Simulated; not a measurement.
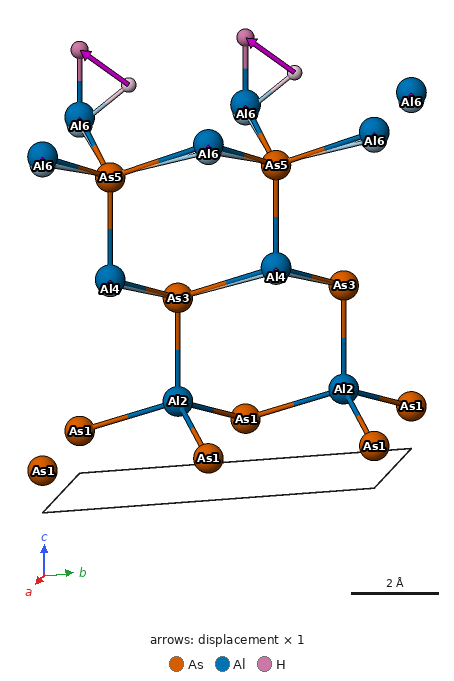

This is a constrained relaxation of a slab of composition Al3As3H (cut from the F-43m phase). The starting structure is drawn faded, the final one solid; purple arrows show the displacements, at their true length.

The picture is a ball-and-stick view of the 1 × 2 repeat of the cell, outlined in the plane, without the vacuum, seen slightly off an axis.

Case: H put at a bridge As-As site. The slab is the (1 1 1) face of AlAs with H on it. 3 atoms are held fixed.

The calculation used DFT PBEsol, scalar-relativistic, plane waves, PAW.

The input:
```yaml
crystal:
  lattice:
    - [4.012545656, 0.0, 0.0]
    - [-2.006272828, 3.474966472, 0.0]
    - [0.0, 0.0, 26.3715170702]
  atoms:
    - { symbol: As, position: [0.0, 0.0, 0.3223174448] }
    - { symbol: Al, position: [0.3333333333, 0.6666666667, 0.3533758573] }
    - { symbol: As, position: [0.3333333333, 0.6666666667, 0.4465510944] }
    - { symbol: Al, position: [0.6666666667, 0.3333333333, 0.4744244183] }
    - { symbol: As, position: [0.6666666667, 0.3333333333, 0.5721729261] }
    - { symbol: Al, position: [0.0, 0.0, 0.5976709993] }
    - { symbol: H, position: [0.1666666667, 0.3333333333, 0.6355906987], spin: 1.0 }
basis:
  ecutwfc: 420
kpoints:
  mp_grid: { grid: [9, 9, 1] }
hamiltonian:
  xc: pbesol
scf:
  occupations: { method: gaussian, width: 0.05 }
output:
  forces: true
  eigenvalues: true
  populations: true
  write_density: true
  write_potential: true
  elf: true
  volumetric_format: npy
magnetization:
  spin_polarized: true
relax:
  adjacent_minimum: "off"
  f_tol: 0.03
  max_steps: 70
  constraints: [{ sites: [0, 1, 2] }]
efield:
  axis: 3
  dipole_correction: true
  ramp_width: 0.04
```

Launched with:
```bash
dft run input.yaml --threads 2 --pin off --max-ram 5120MiB --backend cpu --events-out ev --progress --plain --runs-dir out
```

Q: Which element moves most?

A: Hydrogen: up to 1.39 Å, against 0.18 Å for aluminium.

Q: Describe the change and its energy.

A: Over 9 accepted moves (10 points after the start) the energy falls by 0.912 eV per cell of the calculation. The largest force component left free by the constraints goes from 1.8 to 0.0046 eV/Å. 1 step only repeated the SCF at the same geometry. The atom that moves furthest is H7 (1.39 Å at 56° to the normal (+c side)). By element the largest moves are H 1.39 Å, Al 0.18 Å, As 0.05 Å. The cell stays as it was. Some distances before and after: Al4–As5 2.578 → 2.425 Å, As5–Al6 2.412 → 2.486 Å, Al6–H7 1.530 → 1.593 Å, As3–Al4 2.430 → 2.464 Å. Among the angles between lasting bonds that change: As5–Al6–H7 155.4° → 111.2°, As5–Al6–H7 79.6° → 111.3°, Al4–As5–Al6 106.2° → 111.3°. Cost: 7.5 min on 2 threads of Intel(R) Xeon(R) Platinum 8259CL CPU @ 2.50GHz (Skylake/Cascade Lake) (shared host), peak memory 1.1 GiB.

Limits of the set-up: the periodic images lie only 4.0 Å apart, so the values are limited by the cell's size.
